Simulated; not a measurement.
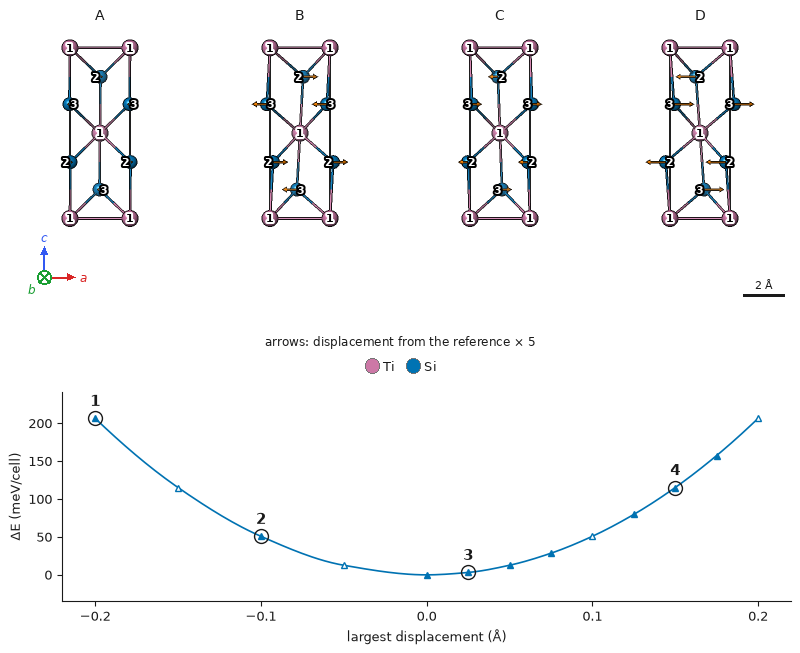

Energy scan for crystalline TiSi2 (Immm), in which a normal mode at the zone centre is frozen in with the cell fixed, the amplitude being the largest displacement of an atom. The frames are shuffled; the numbered points of the plot belong to them. Hollow markers are points alike by symmetry, not computed again. The picture is a ball-and-stick view of the conventional cell (2 times the calculation's cell), repeated 1 × 1 × 1 with one cell outlined, seen along the b axis. Orange arrows: displacements from the reference. Lengths and directions refer to the drawn axes.

Method: DFT PBEsol, scalar-relativistic, plane waves, PAW. Set-up: plane-wave cutoff 420 eV; k-point mesh 22 × 22 × 22; occupations gaussian; smearing width 0.15 eV; no spin polarisation. Energies (free energies at the smearing named) are counted from the relaxed crystal.

Question: Match the frames to the points.

Answer: Point 1 is frame D (the amplitude −0.20 Å, 206.5 meV/cell); 2 is frame C (the amplitude −0.10 Å, 50.9 meV/cell); 3 is frame A (the amplitude 0.025 Å, 3.2 meV/cell); 4 is frame B (the amplitude 0.15 Å, 115.2 meV/cell). The harmonic wavenumber of the mode is 221 cm⁻¹, a stable vibration. Of the computed points the lowest is at the amplitude 0.00 Å, 0.0 meV/cell. The end points stand at 206.5 meV/cell (−0.20 Å) and 206.5 meV/cell (0.20 Å). The well is symmetric. At the highest point the shortest interatomic distance is 2.41 Å, against 2.61 Å in the reference. The distortion takes the space group from Immm to C2/m.

Wall-clock times, where recorded: PBEsol single point (9 runs, 3 atoms), 39 to 54 s each on 1 to 2 threads; PBEsol phonon run, 6.6 min on 2 threads. They ran on Arm Neoverse V1 or Arm Neoverse V2. Launch command of the longest: `dft run input.yaml --threads 2 --pin off --max-ram 5120MiB --backend cpu --events-out ev --progress --plain --runs-dir out`. This isn't a like-for-like benchmark. The hosts were shared, so the times are rough. The program was a development build.
